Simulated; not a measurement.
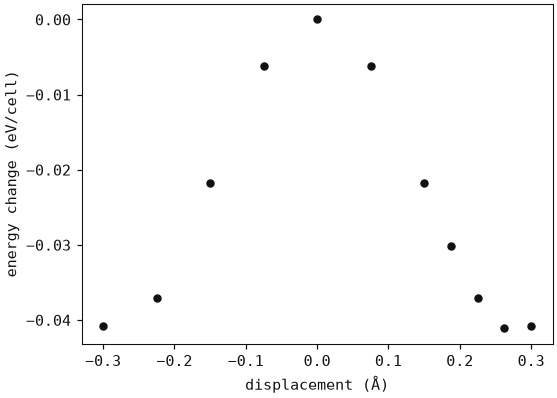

Plotted: energy change against displacement.

Method: all atoms of one element of a crystal moved along a line, all else fixed, by plane-wave density functional theory with PAW datasets, free energies less that of the undisturbed cell, pressure positive in compression; scalar-relativistic. Level: PBEsol, no spin polarisation.

For which of these solids was it computed?
A. MgS, Fm-3m (No. 225), 17.6 Å³/atom, moved element Mg, direction [0.0, -0.70711, -0.70711]
B. BaGa₂H₂, P-3m1 (No. 164), 17.4 Å³/atom, moved element Ga, direction [0.0, 0.0, -1.0]
C. SbAs, R-3m (No. 166), 25.3 Å³/atom, moved element Sb, direction [0.70711, -0.70711, 0.0]

Answer. C, SbAs: energy change from −0.0411 eV/cell to 0.0000 eV/cell. The others give: MgS, energy change from 0.0000 eV/cell to 0.4093 eV/cell; BaGa₂H₂, energy change from 0.0000 eV/cell to 0.3235 eV/cell.

For BaGa₂H₂, limits of the calculation: reference crystal is not relaxed.

For MgS, limits of the calculation: reference crystal is not relaxed.

For SbAs, limits of the calculation: reference crystal is not relaxed.

Cost: 25 of the runs behind this (PBEsol single point; inputs of 2 to 5 atoms) needed 1.6 s to 1.9 min of wall time each (median 40 s), on one thread of Arm Neoverse N1 or Arm Neoverse V1. The hosts were shared with other jobs. The program was a development build.
